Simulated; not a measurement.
System: Tl.

Input

```
crystal:
  lattice:
    - [-1.8803035832, 1.8803035832, 2.0683339416]
    - [1.8803035832, -1.8803035832, 2.0683339416]
    - [1.8803035832, 1.8803035832, -2.0683339416]
  atoms:
    - { symbol: Tl, position: [0.0, 0.0, 0.0] }
basis:
  ecutwfc: 500
kpoints:
  mp_grid: { grid: [20, 20, 20] }
hamiltonian:
  xc: r2scan
scf:
  occupations: { method: gaussian, width: 0.15 }
output:
  forces: true
  stress: true
  eigenvalues: true
  write_density: true
  write_potential: true
  elf: true
  volumetric_format: npy
```

Command:

```sh
dft run input.yaml --threads 1 --pin off --max-ram 2560MiB --backend cpu --events-out ev --progress --plain --runs-dir out
```

Below, planes, directions and counts refer to the conventional cell (a = 3.76 Å, b = 3.76 Å, c = 4.14 Å, α = 90.00°, β = 90.00°, γ = 90.00°).

Space group I4/mmm; computed without spin polarisation.

The calculation used DFT r2SCAN, scalar-relativistic, plane waves, PAW.

> What will maps of the valence pseudo-density and electron localisation function show?

Tl–Tl (3.37 Å): ρ is about 0.13 e/Å³ halfway; the ELF is about 0.15 at the midpoint (no localised pair shows between them).

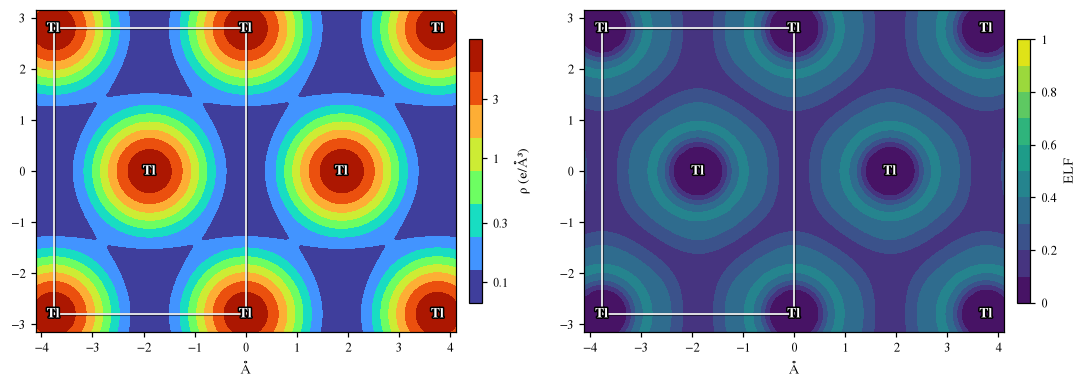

Computed valence pseudo-density and electron localisation function on the (101̄) plane of the conventional cell, in this order. 

Core electrons are frozen (PAW), and the valence fields are smoothed inside the atomic spheres.

Timing: a run of the r2SCAN single point behind this took 36 s (wall time) on one thread of Arm Neoverse V1, with a peak memory of 0.55 GiB. The host was shared with other jobs. The program was a development build.
